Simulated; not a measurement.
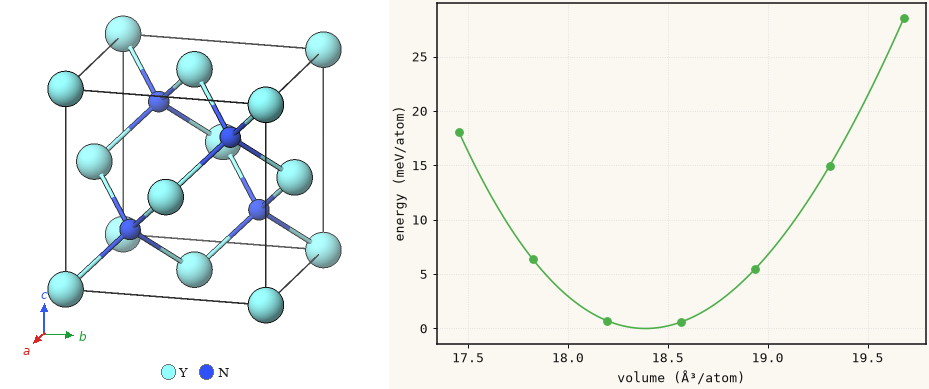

The figure shows the energy against volume for YN, space group F-43m (No. 216). The conventional cell is drawn beside the plot.

The given structure:
```cif
data_structure
_symmetry_space_group_name_H-M 'P 1'
_symmetry_Int_Tables_number 1
_cell_length_a 3.7448
_cell_length_b 3.7448
_cell_length_c 3.7448
_cell_angle_alpha 60.000
_cell_angle_beta 60.000
_cell_angle_gamma 60.000
_cell_volume 37.13
loop_
_atom_site_label
_atom_site_type_symbol
_atom_site_fract_x
_atom_site_fract_y
_atom_site_fract_z
_atom_site_occupancy
Y1 Y 0.00000 0.00000 0.00000 1
N1 N 0.25000 0.25000 0.25000 1
```

Computed with an electronic-structure code: all-electron LAPW DFT, no spin polarisation; energies at scaled volumes of the given cell, shape and fractions fixed, counted from the fit's minimum, third-order Birch-Murnaghan fit. Level: PBE.

k mesh 9×9×9; occupations Fermi–Dirac; smearing width 0.05 eV; potentials all electron LAPW, scalar relativistic; program settings basis error eV/atom 0.0005.

This calculation gives: equilibrium volume 18.39 Å³/atom and bulk modulus 112 GPa.

Now Y is replaced by B on all its sites, which gives BN in the same structure. The second calculation uses k mesh 13×13×13. How do these quantities change?

The equilibrium volume falls from 18.39 to 5.95 Å³/atom (−68 %) and the bulk modulus rises from 112 to 372 GPa (+232 %).

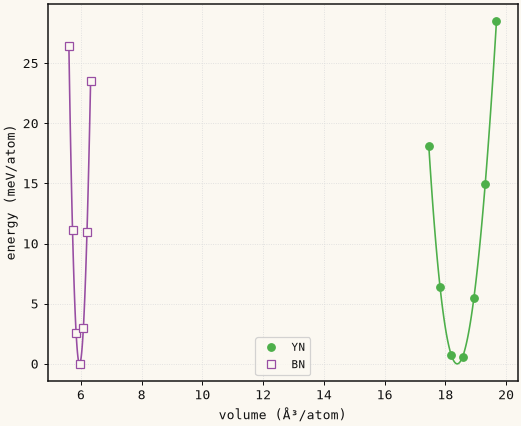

The two results together.

V0 and the bulk modulus come from third-order Birch–Murnaghan fits.

Run times: of two timed runs behind this (PBE equation of state; inputs of 2 atoms), the shorter took 81 s of wall time and the longer 1.9 min, on one thread of AMD EPYC 7R43 (Zen 3) or Arm Neoverse V1. The hosts were shared, so the times are rough. The program was a development build.
